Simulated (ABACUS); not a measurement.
## Electronic-structure run of I (part 2 of 2)

I (Fmmm, 1 atom in the cell); Kohn-Sham DFT of a periodic cell, MS2, SG15 ONCV 1.2 PBE, no spin polarisation (ABACUS 3.10.1); cutoff 1115.67 eV, 6×6×6 k-mesh, fermi-dirac of 0.05 eV. The structure derives from a Materials Project entry.

Geometry of the input (Å; fractional positions):
```
0.0000  2.3656  3.9098
2.1922  0.0000  3.9098
2.1922  2.3656  0.0000
I  0.0000  0.0000  0.0000
```

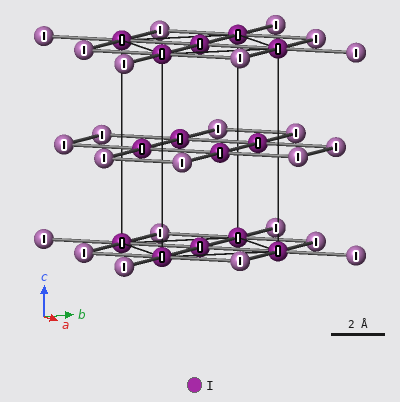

Figure 1. The input geometry (ball-and-stick view of the cell 4 times as large as that of the calculation, set on its symmetry axes, seen slightly off an axis; neighbours outside the cell are drawn fainter).

## What the program printed, continued
```
----------------------------------------------------------
     Energy           Rydberg                 eV
----------------------------------------------------------
 E_KohnSham     -196.8159396512      -2677.8182364800
 E_Harris       -196.7046565489      -2676.3041521983
 E_Fermi        0.6129873842         8.3401212277
----------------------------------------------------------

 PW ALGORITHM --------------- ION=   1  ELEC=   4--------------------------------

 Density error is 1.05934931171e-05
                          Error Threshold = 5.73747095604e-06
----------------------------------------------------------
     Energy           Rydberg                 eV
----------------------------------------------------------
 E_KohnSham     -196.8210109284      -2677.8872347462
 E_Harris       -196.8017467049      -2677.6251315399
 E_Fermi        0.6061743256         8.2474248094
----------------------------------------------------------

 PW ALGORITHM --------------- ION=   1  ELEC=   5--------------------------------

 Density error is 7.41270983243e-06
                          Error Threshold = 6.23146653945e-08
----------------------------------------------------------
     Energy           Rydberg                 eV
----------------------------------------------------------
 E_KohnSham     -196.8228916818      -2677.9128237087
 E_Harris       -196.8097900371      -2677.7345666884
 E_Fermi        0.6044572217         8.2240624125
----------------------------------------------------------

 PW ALGORITHM --------------- ION=   1  ELEC=   6--------------------------------

 Density error is 1.42680324099e-06
                          Error Threshold = 4.36041754849e-08
----------------------------------------------------------
     Energy           Rydberg                 eV
----------------------------------------------------------
 E_KohnSham     -196.8230660626      -2677.9151962824
 E_Harris       -196.8193596685      -2677.8647682026
 E_Fermi        0.6037624183         8.2146091277
----------------------------------------------------------

 PW ALGORITHM --------------- ION=   1  ELEC=   7--------------------------------

 Density error is 1.00850169915e-07
                          Error Threshold = 8.39296024111e-09
----------------------------------------------------------
     Energy           Rydberg                 eV
----------------------------------------------------------
 E_KohnSham     -196.8231304374      -2677.9160721461
 E_Harris       -196.8219405575      -2677.8998829997
 E_Fermi        0.6037893843         8.2149760186
----------------------------------------------------------

 PW ALGORITHM --------------- ION=   1  ELEC=   8--------------------------------

 Density error is 1.56750805181e-08
                          Error Threshold = 5.93236293619e-10
----------------------------------------------------------
     Energy           Rydberg                 eV
----------------------------------------------------------
 E_KohnSham     -196.8231295893      -2677.9160606067
 E_Harris       -196.8235532780      -2677.9218251878
 E_Fermi        0.6037978066         8.2150906100
----------------------------------------------------------

 PW ALGORITHM --------------- ION=   1  ELEC=   9--------------------------------

 Density error is 3.82638879625e-10
                          Error Threshold = 9.22063559886e-11
----------------------------------------------------------
     Energy           Rydberg                 eV
----------------------------------------------------------
 E_KohnSham     -196.8231271516      -2677.9160274397
 E_KS(sigma->0) -196.8227925248      -2677.9114746086
 E_Harris       -196.8230342610      -2677.9147635982
 E_band         -25.1444315140       -342.1075415611
 E_one_elec     -106.0771942681      -1443.2542698985
 E_Hartree      52.0312521147        707.9215028348
 E_xc           -17.7217163648       -241.1163209012
 E_Ewald        -125.0547993798      -1701.4578338127
 E_entropy(-TS) -0.0006692536        -0.0091056621
 E_descf        0.0000000000         0.0000000000
 E_exx          0.0000000000         0.0000000000
 E_Fermi        0.6037940284         8.2150392044
----------------------------------------------------------

 charge density convergence is achieved
 final etot is -2677.9160274 eV
 EFERMI = 8.2150392044 eV

 STATE ENERGY(eV) AND OCCUPATIONS    NSPIN == 1
 1/12 kpoint (Cartesian) = 0.0000 0.0000 0.0000 (3431 pws)
       1       -36.5158     0.00925926
       2       -36.4882     0.00925926
       3       -36.2795     0.00925926
       4       -36.2618     0.00925926
       5       -36.2089     0.00925926
       6       -5.57114     0.00925926
       7        6.38646     0.00925926
       8        9.30366    3.24263e-12
       9        9.61617    6.25932e-15
      10        13.3307    3.40916e-47
      11        16.3889    9.32425e-74
      12        17.1546    2.08268e-80
      13        21.2404        0.00000
      14        21.5854        0.00000
      15        21.7462        0.00000
      16        22.7309        0.00000
      17        26.9615        0.00000
      18        27.2409        0.00000
      19        30.6958        0.00000

 2/12 kpoint (Cartesian) = 0.038013 0.035227 0.021314 (3429 pws)
       1       -36.5105      0.0740741
       2       -36.4898      0.0740741
       3       -36.2804      0.0740741
       4       -36.2625      0.0740741
       5       -36.2068      0.0740741
       6       -5.27177      0.0740741
       7        6.36965      0.0740741
       8        7.37248      0.0740741
       9        9.64653    2.72838e-14
      10        14.0689    1.05595e-52
      11        16.9891    4.55768e-78
      12        17.8531    1.42716e-85
      13        19.6098        0.00000
      14        21.7999        0.00000
      15        22.8669        0.00000
      16        23.7184        0.00000
      17        27.0669        0.00000
      18        27.2012        0.00000
      19        31.0632        0.00000

 3/12 kpoint (Cartesian) = 0.076026 0.070454 0.042627 (3443 pws)
       1       -36.5006      0.0740741
       2       -36.4925      0.0740741
       3       -36.2826      0.0740741
       4       -36.2636      0.0740741
       5       -36.2024      0.0740741
       6       -4.53732      0.0740741
       7        4.47751      0.0740741
       8        6.50423      0.0740741
       9        10.0443    9.56340e-18
      10        14.2761    1.67466e-54
      11        17.3017    8.79722e-81
      12        17.7054    2.73689e-84
      13        21.1745        0.00000
      14        22.8810        0.00000
      15        23.4329        0.00000
      16        24.3040        0.00000
      17        25.2327        0.00000
      18        26.7627        0.00000
      19        29.5188        0.00000

 4/12 kpoint (Cartesian) = 0.11404 0.10568 0.063941 (3438 pws)
       1       -36.4974      0.0370370
       2       -36.4922      0.0370370
       3       -36.2838      0.0370370
       4       -36.2640      0.0370370
       5       -36.2001      0.0370370
       6       -4.05667      0.0370370
       7        3.22897      0.0370370
       8        6.57803      0.0370370
       9        10.2732    4.91503e-20
      10        13.5343    2.32257e-48
      11        18.1168    3.65297e-88
      12        19.8615        0.00000
      13        20.9053        0.00000
      14        21.3889        0.00000
      15        21.8126        0.00000
      16        24.6423        0.00000
      17        25.8122        0.00000
      18        28.1175        0.00000
      19        29.6773        0.00000

 5/12 kpoint (Cartesian) = 0.0000 0.0000 0.042627 (3407 pws)
       1       -36.5158      0.0185185
       2       -36.4882      0.0185185
       3       -36.2794      0.0185185
       4       -36.2618      0.0185185
       5       -36.2088      0.0185185
       6       -5.50289      0.0185185
       7        5.67259      0.0185185
       8        9.24247    2.20526e-11
       9        9.56139    3.74413e-14
      10        14.6999    8.72403e-59
      11        16.2373    3.86547e-72
      12        16.8527    1.74436e-77
      13        21.7725        0.00000
      14        22.0892        0.00000
      15        22.5422        0.00000
      16        23.3559        0.00000
      17        27.0522        0.00000
      18        27.3427        0.00000
      19        30.7673        0.00000

 6/12 kpoint (Cartesian) = 0.038013 0.035227 0.063941 (3430 pws)
       1       -36.5106      0.0740741
       2       -36.4898      0.0740741
       3       -36.2804      0.0740741
       4       -36.2624      0.0740741
       5       -36.2067      0.0740741
       6       -5.15794      0.0740741
       7        5.35802      0.0740741
       8        7.27419      0.0740741
       9        9.55639    1.65513e-13
      10        15.9794    2.68786e-69
      11        16.6753    2.42686e-75
      12        18.9069        0.00000
      13        19.7735        0.00000
      14        22.7207        0.00000
      15        23.7662        0.00000
      16        24.2596        0.00000
      17        27.2843        0.00000
      18        27.3823        0.00000
      19        28.2726        0.00000

[... levels at 6 further k points ...]

------------------------------------------------------------------------------------------
 TOTAL-FORCE (eV/Angstrom)
------------------------------------------------------------------------------------------
                        I1         0.0000000000         0.0000000000         0.0000000000
------------------------------------------------------------------------------------------

----------------------------------------------------------------
 TOTAL-STRESS (KBAR)
----------------------------------------------------------------
       271.1495396731        -0.0000000000         0.0000000000
         0.0000000000       267.2661095546         0.0000000000
        -0.0000000000         0.0000000000       376.5591432060
----------------------------------------------------------------
 TOTAL-PRESSURE: 304.991597 KBAR

 --------------------------------------------
 !FINAL_ETOT_IS -2677.9160274396786008 eV
 --------------------------------------------
```

## Standard output
```
ABACUS v3.10.1

               Atomic-orbital Based Ab-initio Computation at UStc

 dft_functional readin is: MGGA_X_MS2+GGA_C_REGTPSS
 dft_functional in pseudopot file is: PBE
 Please make sure this is what you need

%%%%%%%%%%%%%%%%%%%%%%%%%%%%%%%%%%%%%%%%%%%%%%%%%%%%%%%%%%%%%%%%%%%%%%%%%%%%%%%%%%%%%%%%%%%%%%%%%%%%%%%%%
 Warning: the number of valence electrons in pseudopotential > 7 for I: [Kr] 4d10 5s2 5p5
 Pseudopotentials with additional electrons can yield (more) accurate outcomes, but may be less efficient.
 If you're confident that your chosen pseudopotential is appropriate, you can safely ignore this warning.
%%%%%%%%%%%%%%%%%%%%%%%%%%%%%%%%%%%%%%%%%%%%%%%%%%%%%%%%%%%%%%%%%%%%%%%%%%%%%%%%%%%%%%%%%%%%%%%%%%%%%%%%%

 UNIFORM GRID DIM        : 50 * 50 * 36
 UNIFORM GRID DIM(BIG)   : 50 * 50 * 36
func,idMGGA_X_MS2 223
func,idGGA_C_REGTPSS 83
 ---------------------------------------------------------
 Self-consistent calculations for electrons
 ---------------------------------------------------------
 SPIN    KPOINTS         PROCESSORS  THREADS
 1       46              4           4
 ---------------------------------------------------------
 Use plane wave basis
 ---------------------------------------------------------
 ELEMENT NATOM       XC
 I       1
 ---------------------------------------------------------
 Initial plane wave basis and FFT box
 ---------------------------------------------------------
 -------------------------------------------
 SELF-CONSISTENT :
 -------------------------------------------
 START CHARGE      : atomic
 ITER       ETOT/eV          EDIFF/eV         DRHO         DKIN
 DA1     -2.67577914e+03   0.00000000e+00   2.4080e-02   5.7330e-01
 DA2     -2.67753212e+03  -1.75297407e+00   4.2305e-03   3.2671e-01
 DA3     -2.67781824e+03  -2.86120030e-01   9.7537e-04   6.4582e-02
 DA4     -2.67788723e+03  -6.89982663e-02   1.0593e-05   1.5554e-02
 DA5     -2.67791282e+03  -2.55889625e-02   7.4127e-06   7.3794e-03
 DA6     -2.67791520e+03  -2.37257367e-03   1.4268e-06   1.6881e-03
 DA7     -2.67791607e+03  -8.75863784e-04   1.0085e-07   6.0091e-04
 DA8     -2.67791606e+03   1.15394820e-05   1.5675e-08   3.5233e-05
 DA9     -2.67791603e+03   3.31669821e-05   3.8264e-10   4.7490e-05
----------------------------------------------------------------
 TOTAL-STRESS (KBAR)
----------------------------------------------------------------
       271.1495396731        -0.0000000000         0.0000000000
         0.0000000000       267.2661095546         0.0000000000
        -0.0000000000         0.0000000000       376.5591432060
----------------------------------------------------------------
 TOTAL-PRESSURE: 304.991597 KBAR
```

## Results in brief

| quantity | value |
| --- | --- |
| outcome | converged |
| space group (tolerance 0.01 Å) | Fmmm (69) |
| electrons treated | 17 |
| free energy | −2677.9160 eV |
| Fermi energy of the self-consistent step | 8.215 eV |
| gap on the k-point mesh | none (metallic) |
| pressure | 30.50 GPa |
| largest force (length of the vector) | under 0.001 eV/Å |

## Notes

The cell holds an odd number of electrons but the run has no spin polarisation. The cell is under a pressure of 30 GPa at this level, so it is not at its volume of zero pressure.

Hardware: 4 MPI ranks of Intel Xeon 6975P-C (Granite Rapids). The host was shared with other jobs.
